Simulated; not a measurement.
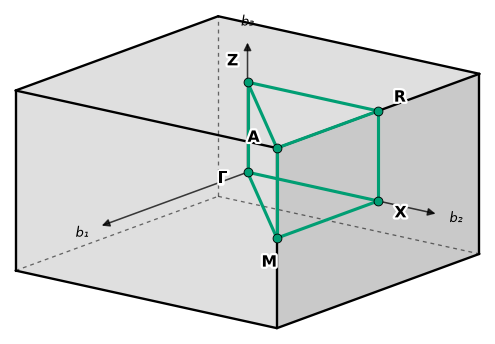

The first Brillouin zone and its special points. Crystal: PbClF, a calculation's input that goes back to an entry of the Crystallography Open Database (an earlier step may have relaxed or displaced it). The drawing is computed from the coordinates (standard cell, symmetry found to 0.002 Å).

Space group P4/nmm (No. 129, origin choice 1); a = 4.106 Å, b = 4.106 Å, c = 7.226 Å, α = 90.00°, β = 90.00°, γ = 90.00°.

Labels and path follow the convention of Hinuma et al. (2017), as computed by seekpath; the arrows show the directions of the reciprocal primitive vectors b₁, b₂, b₃, in which coordinates are given; lengths include the factor 2π.

### List the special points with their coordinates and distances from Γ.

```csv
point,k₁,k₂,k₃,length of k (1/Å)
Γ,0,0,0,0.000
Z,0,0,1/2,0.435
M,1/2,1/2,0,1.082
A,1/2,1/2,1/2,1.166
R,0,1/2,1/2,0.880
X,0,1/2,0,0.765
```

### What is the zone's volume?

(2π)³ over the primitive cell's volume of 121.84 Å³: 2.04 Å⁻³.

The calculation behind this (6 atoms in its input) took 32 s of wall time on 2 threads (processor not recorded). The program was a development build.
